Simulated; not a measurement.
# AlGaN2: a failed or faulty run and its cure

System: AlGaN2 (P-4m2, 4 atoms in the cell).
Method of the first run: DFT, PBE, plane waves, PAW, Ueff = 4 eV on Ga f.

The structure derives from a Materials Project entry. Text and figures count atoms from 1; the logs count them from 0 in places.

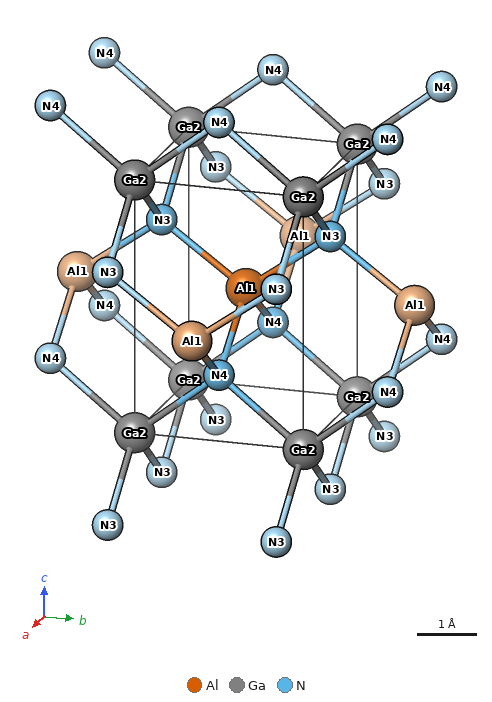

Figure 1. The input geometry (ball-and-stick view of the cell of the calculation, seen at an oblique angle; neighbours outside the cell are drawn fainter; atoms are numbered from 1 in the order of the input). Near neighbours in the crystal (not all of them lie inside the picture): Al has 4 N at 1.87 Å; Ga has 4 N at 1.93 Å; N has 2 Al at 1.87 Å and 2 Ga at 1.93 Å.

## Input, the first run
```yaml
crystal:
  lattice:
    - [3.0415425387, 0.0, 0.0]
    - [0.0, 3.0415425387, 0.0]
    - [0.0, 0.0, 4.5702561313]
  atoms:
    - { symbol: Al, position: [0.5, 0.5, 0.5] }
    - { symbol: Ga, position: [0.0, 0.0, 0.0] }
    - { symbol: "N", position: [0.5, 0.0, 0.7388829219] }
    - { symbol: "N", position: [0.0, 0.5, 0.2611170781] }
basis:
  ecutwfc: 420
kpoints:
  mp_grid: { grid: [8, 8, 6] }
hamiltonian:
  xc: pbe
  hubbard: { sites: [{ species: Ga, l: f, u_eff: 4.0 }] }
scf:
  occupations: { method: gaussian, width: 0.02 }
  max_iter: 100
output:
  forces: true
  eigenvalues: true
  stress: true
relax:
  adjacent_minimum: "off"
  f_tol: 0.008
  max_steps: 40
  cell: { stress_tol: 0.015, fix: [a, b, gamma] }
```

Command:
```bash
dft run input.yaml --threads 1 --pin off --max-ram 2560MiB --backend cpu --events-out ev --progress --plain --runs-dir out
```

Hardware: 1 thread of Arm Neoverse V2, 24 GiB of memory available, shared host.

## Output (the first run)
```
Error: inconsistent input (hamiltonian.hubbard.sites[].l, hamiltonian.hubbard.sites[].shell): the file of Ga doesn't list 4f, and it can't be added: PBE doesn't bind the shell 4f of the free atom, whose level lies at +1.02 eV. Type an atom or ion with it (hamiltonian.pseudopotentials.projection_atoms), take another file or name another shell
```

Question: What went wrong, and how is the input to be mended?

Answer: The input was spoiled on purpose: a U on a shell that isn't there (`hamiltonian.hubbard`). The program refused the input: “inconsistent input (hamiltonian.hubbard.sites[].l, hamiltonian.hubbard.sites[].shell): the file of Ga doesn't list 4f, and it can't be added: PBE doesn't bind the shell 4f of the free atom, whose level lies at +1.02 eV …”

A run of the same system that converges differs from this input as follows (lines with − go, lines with + come):
```diff
-  hubbard: { sites: [{ species: Ga, l: f, u_eff: 4.0 }] }
-  max_iter: 100
```

## Output, shortened to warnings, some set-up lines, iterations and results (the second run)
```
Basis set: ecut = 420 eV, 815 PW (Γ), exchange–correlation on 48×48×64 points (8 copies of the dense FFT grid, shifted against one another)
Symmetry: 8 space group operations
k-points: 60 of 384 (time reversal used)
Initial density: superposition of atomic densities (neutral atoms: chi_scale 0, normalization atom), corrected by the library's trained network
[...]
SCF iter   1: F=—  HF=-5091.969040 eV  |F-HF|=—  |Δ(HF+E_count)|=         —  Δρ=1.18e-3  dr2=6.25e-4  ethr=1.77e-3  ⟨swp⟩=5.8  Hψ=5268  notcnv=0
SCF iter   2: F=—  HF=-5091.969343 eV  |F-HF|=—  |Δ(HF+E_count)|=   3.03e-4  Δρ=5.86e-4  dr2=5.52e-5  ethr=2.40e-6  ⟨swp⟩=2.0  Hψ=2352  notcnv=0
SCF iter   3: F=—  HF=-5091.969400 eV  |F-HF|=—  |Δ(HF+E_count)|=   5.75e-5  Δρ=2.31e-4  dr2=8.13e-6  ethr=2.12e-7  ⟨swp⟩=2.3  Hψ=1717  notcnv=0
SCF iter   4: F=—  HF=-5091.969422 eV  |F-HF|=—  |Δ(HF+E_count)|=   2.20e-5  Δρ=5.53e-5  dr2=5.02e-7  ethr=3.13e-8  ⟨swp⟩=2.0  Hψ=1783  notcnv=0
SCF iter   5: F=-5091.969423 eV  HF=-5091.969423 eV  |F-HF|=9.74e-8  |Δ(HF+E_count)|=   4.81e-7  Δρ=1.85e-5  dr2=4.57e-8  ethr=1.93e-9  ⟨swp⟩=2.0  Hψ=1799  notcnv=0
[... 51 lines ...]
SCF iter   8: F=-5091.980566 eV  HF=-5091.980566 eV  |F-HF|=0.00e0  |Δ(HF+E_count)|=  1.82e-12  Δρ=1.08e-8  dr2=3.27e-14  ethr=1.00e-12  ⟨swp⟩=1.0  Hψ=1020  notcnv=0
SCF iter   9: F=-5091.980566 eV  HF=-5091.980566 eV  |F-HF|=2.73e-12  |Δ(HF+E_count)|=  1.82e-12  Δρ=4.52e-9  dr2=6.14e-15  ethr=1.00e-12  ⟨swp⟩=1.0  Hψ=1020  notcnv=0
SCF iter  10: F=-5091.980566 eV  HF=-5091.980566 eV  |F-HF|=0.00e0  |Δ(HF+E_count)|=  1.82e-12  Δρ=8.65e-11  dr2=5.12e-18  ethr=1.00e-12  ⟨swp⟩=2.0  Hψ=2971  notcnv=0
SCF 7 converged in 10 iterations: F = -5091.980566 eV  dr2 = 5.12e-18
relax step   7: F+E_penalty+E_count = -5091.98056584 eV  Δ(F+E_penalty+E_count) = -3.690e-5 eV  max|allowed force component| = 1.793e-4 eV/Å  Δτ_max = 0.0000 Å  P = +8.160 …
basis re-selected at this cell: Δ(F+E_penalty+E_count) = -3.690e-5 eV, ΔP = +0.001 GPa vs the last step (what re-selecting the basis moved, of the pressure what is left beyond the Pulay correction that the steps carried, after the strain that the cell walked since its last selection, with what the …
SCF converged after 10 iterations
Free energy (F): -5091.980566 eV
Harris-Foulkes:  -5091.980566 eV  (|F-HF|=0.00e0)
Internal energy: -5091.980566 eV  (E = F + TS)
E sigma→0 (E₀):  -5091.980566 eV
Fermi energy:    10.171495 eV
--- Per-component energies (eV) ---
  E_band       = 6.753648
  E_kinetic    = 407.937924
  E_local      = -2475.139744  (includes V_loc(G=0)·N_el)
  E_nonlocal   = 530.133590
  E_hartree    = 1123.587091
  E_xc         = -231.064257
  E_vxc        = -242.671544  (∫ρ·V_xc dr)
  E_paw        = -2715.628944  (= ΣΔE_a)
  E_vpaw       = -460.680839  (= ΣTr[D̂ρ^β])
  E_aug_tail   = 0.000080  (compensation charges beyond the density's cutoff)
  E_ewald      = -1731.806306
  E_smearing   = -0.000000  (= −TS)
  E_closure    = 0.000000  (closes the sum)
  Σ components = -5091.980566   (vs F -5091.980566, Δ=0.00e0)
--- Forces (eV/Å), atoms counted from 1 ---
  atom   1  Al     0.00000000     0.00000000    -0.00000000
  atom   2  Ga     0.00000000     0.00000000     0.00000000
  atom   3  N     -0.00000000     0.00000000    -0.00017933
  atom   4  N     -0.00000000     0.00000000     0.00017933
  max |Σ_I F_I| component: 9.02e-17 eV/Å
--- Stress (GPa, compression-positive) ---
       12.236586       0.000000       0.000000
        0.000000      12.236586       0.000000
        0.000000       0.000000       0.006601
  P = ⅓ Tr σ = 8.1599 GPa (81.599 kbar)
--- Relaxed structure (5 steps of the walk, 5 accepted, 2 SCFs on fresh bases) ---
  F+E_penalty+E_count = -5091.98056584 eV   max|allowed force component| = 1.793e-4 eV/Å   (the final SCF, on the basis selected at the relaxed cell)
  cell:  # Å, volume = 42.9332 Å³
    - [3.0415425387, 0.0, 3.362959209139951e-34]
    - [0.0, 3.0415425387, 0.0]
    - [5.0532204463110505e-34, 0.0, 4.64093558789489]
  atoms:
    - { symbol: Al, position: [0.5, 0.5, 0.5] }
    - { symbol: Ga, position: [-7.717226012315394e-35, 0.0, -1.0295115178936058e-84] }
    - { symbol: N, position: [0.5, 0.0, 0.7393800975614917] }
[...]
```

## The two runs side by side

| quantity | the first run | the second run |
| --- | --- | --- |
| outcome | refused | converged |
| free energy per atom (eV) | – | −1272.9951 |
| gap on the mesh (eV) | – | 2.80 |
| pressure (GPa) | – | 8.16 |
| volume per atom (Å³) | – | 10.73 |
| largest force (eV/Å) | – | 0.000 |
| SCF iterations | – | 47 |
| irreducible k-points | – | 60 |
